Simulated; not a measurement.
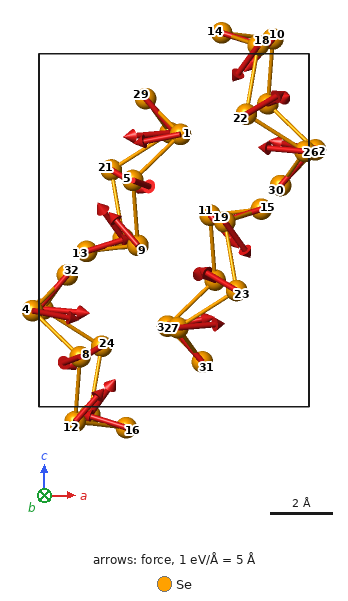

Starting geometry of crystalline Se (set up in P2_1/c) with the computed forces as red arrows. Style: ball-and-stick. Shown: the reduced cell, along the b axis. Lengths and directions refer to the drawn axes.

Case: relaxed again at another level of theory.

Theory: DFT r2SCAN+D3(BJ), scalar-relativistic, plane waves, PAW.

Input file:
```yaml
crystal:
  lattice:
    - [8.9398624287, 0.0, 0.0098988992]
    - [0.0, 8.8018996281, 0.0]
    - [-8.7736412581, 0.0, 11.487668526]
  atoms:
    - { symbol: Se, position: [0.0977190789, 0.5240342637, 0.7718965771] }
    - { symbol: Se, position: [0.9022809211, 0.0240342637, 0.7281034229] }
    - { symbol: Se, position: [0.9022809211, 0.4759657363, 0.2281034229] }
    - { symbol: Se, position: [0.0977190789, 0.9759657363, 0.2718965771] }
    - { symbol: Se, position: [0.077926959, 0.3478229283, 0.6413438049] }
    - { symbol: Se, position: [0.922073041, 0.8478229283, 0.8586561951] }
    - { symbol: Se, position: [0.922073041, 0.6521770717, 0.3586561951] }
    - { symbol: Se, position: [0.077926959, 0.1521770717, 0.1413438049] }
    - { symbol: Se, position: [0.7807625027, 0.366318045, 0.4572917556] }
    - { symbol: Se, position: [0.2192374973, 0.866318045, 0.0427082444] }
    - { symbol: Se, position: [0.2192374973, 0.633681955, 0.5427082444] }
    - { symbol: Se, position: [0.7807625027, 0.133681955, 0.9572917556] }
    - { symbol: Se, position: [0.5744101325, 0.1763592131, 0.4401770788] }
    - { symbol: Se, position: [0.4255898675, 0.6763592131, 0.0598229212] }
    - { symbol: Se, position: [0.4255898675, 0.8236407869, 0.5598229212] }
    - { symbol: Se, position: [0.5744101325, 0.3236407869, 0.9401770788] }
    - { symbol: Se, position: [0.3860129537, 0.3116876998, 0.4764077359] }
    - { symbol: Se, position: [0.6139870463, 0.8116876998, 0.0235922641] }
    - { symbol: Se, position: [0.6139870463, 0.6883123002, 0.5235922641] }
    - { symbol: Se, position: [0.3860129537, 0.1883123002, 0.9764077359] }
    - { symbol: Se, position: [0.5083428848, 0.2678721185, 0.6710034648] }
    - { symbol: Se, position: [0.4916571152, 0.7678721185, 0.8289965352] }
    - { symbol: Se, position: [0.4916571152, 0.7321278815, 0.3289965352] }
    - { symbol: Se, position: [0.5083428848, 0.2321278815, 0.1710034648] }
    - { symbol: Se, position: [0.6942715758, 0.4852115375, 0.7763562085] }
    - { symbol: Se, position: [0.3057284242, 0.9852115375, 0.7236437915] }
    - { symbol: Se, position: [0.3057284242, 0.5147884625, 0.2236437915] }
    - { symbol: Se, position: [0.6942715758, 0.0147884625, 0.2763562085] }
    - { symbol: Se, position: [1.0054186008, 0.3948936622, 0.8732420424] }
    - { symbol: Se, position: [-0.0054186008, 0.8948936622, 0.6267579576] }
    - { symbol: Se, position: [-0.0054186008, 0.6051063378, 0.1267579576] }
    - { symbol: Se, position: [1.0054186008, 0.1051063378, 0.3732420424] }
basis:
  ecutwfc: 500
kpoints:
  mp_grid: { grid: [4, 4, 2] }
hamiltonian:
  xc: r2scan
  dispersion: d3bj
scf:
  occupations: { method: gaussian, width: 0.02 }
output:
  forces: true
  stress: true
  eigenvalues: true
relax:
  adjacent_minimum: "off"
  f_tol: 0.02
  max_steps: 50
  cell: { stress_tol: 0.03 }
```

Command:
```bash
dft run input.yaml --threads 8 --pin off --max-ram 16384MiB --backend cpu --events-out ev --progress --plain --runs-dir out
```

> Is this structure relaxed? If not, where do the atoms go?

It isn't relaxed: the largest force vector, on Se atoms, is 0.35 eV/Å. The final displacements follow the starting forces only in part (cosine between the two patterns 0.79). The largest moves relative to the cell, 0.10 Å, are those of Se5, Se6, Se7 and Se8. Se5 goes roughly along [−2 3 1]. The drawn cell changes as follows: a 8.802 → 9.091 Å (+3.3 %), b 8.940 → 9.096 Å (+1.7 %), c 11.499 → 11.625 Å (+1.1 %), α 90.9° → 90.6°; the volume changes by +6.3 %. Some distances before and after: Se10–Se14 2.389 → 2.359 Å, Se21–Se25 2.382 → 2.354 Å, Se13–Se17 2.366 → 2.339 Å, Se17–Se21 2.351 → 2.330 Å. Among the angles between lasting bonds that change: Se3–Se31–Se27 101.4° → 103.6°. The space group stays P2_1/c (No. 14). The energy falls by 8.4 meV per atom in 6 accepted moves (8 points after the start). Largest force component: 0.31 eV/Å at the start, 0.011 eV/Å at the end. The pressure goes from −0.45 to 0.00 GPa. The line search rejected the trial step at point 3 of the run, counted from 0. The SCF was repeated once at an unchanged geometry on a basis and grid sized afresh for the cell, which shifted the energy by 0.1 meV per atom at most.

Timing: the r2SCAN+D3(BJ) cell relaxation behind this (32 atoms in its input) needed 18 min of wall time on 8 threads of Arm Neoverse V2, with a peak memory of 13 GiB. The host was shared with other jobs. The program was a development build.
